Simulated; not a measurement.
System: interstitial (added H) in WS₂.

The given structure:
```xyz
3
Lattice="1.5939 0.9202 7.4744 -1.5939 0.9202 7.4744 0.0000 -1.8404 7.4744" Properties=species:S:1:pos:R:3 pbc="T T T"
W     0.0000    0.0000    0.0157
S     0.0000    0.0000    9.0612
S     0.0000    0.0000    5.9175
```

Calculation: charge states of a point defect in a periodic supercell, each relaxed, energies over the elements' standard states with the Fermi level at the host's valence band top, point-charge and potential alignment terms added, no band filling term, levels over that top; plane waves with PAW datasets; energies extrapolated to zero smearing. Level: PBE, allowed.

```
                   setting                                                        value
   host atoms in supercell                                                           39
               wave cutoff                                                       420 eV
                    k mesh                                                        2×2×2
               occupations                                                     Gaussian
            smearing width                                                      0.01 eV
                   k shift                                 (0.5, 0.5, 0.5) (mesh steps)
        start displacement                                                       0.06 Å
               defect kind                                                 interstitial
             added element                                                            H
              defect place  (0.0312, 0.0312, 0.4062) (fraction of the host cell vector)
                  host gap                                                     1.635 eV
static dielectric xx yy zz                                         (11.59, 11.59, 3.21)
```

Describe the result: the formation energy of each charge state against the Fermi level.

The stable charge changes at 1.05 eV (+1/0) and 1.19 eV (0/−1) above the valence band top. Of the charges run, the lowest is +1 at the valence band top, +1 at mid-gap and −1 at the conduction band bottom, 1.64 eV higher. With the Fermi level at mid-gap the formation energy is 1.6 eV against the elements' standard states.

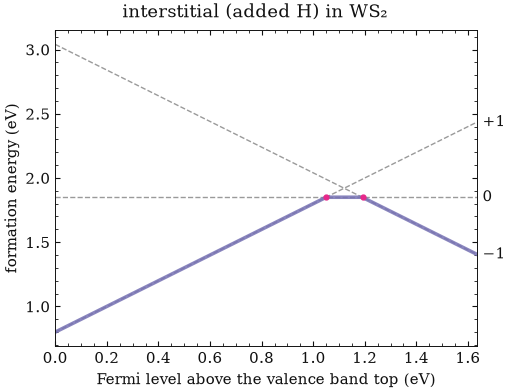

The thick line follows the lowest charge state; the axis spans the host's computed gap.

Limits of the calculation: a crossing between the sampled k points may be missed; charged cell in a neutralising background; coarse k mesh; random start near the defect, other minima possible; small supercell.

Wall times: PBE single point (39 atoms), 8.5 s; PBE relaxation (3 runs, 40 atoms), 84 s to 16 min each. They ran on 4 threads of Intel Xeon 6975P-C (Granite Rapids). Launch command: `dft run input.yaml --threads 4 --pin off --max-ram 10240MiB --backend cpu --events-out ev --progress --plain --runs-dir out`. This isn't a like-for-like benchmark. The machines were shared, so the times are rough. The program was a development build.
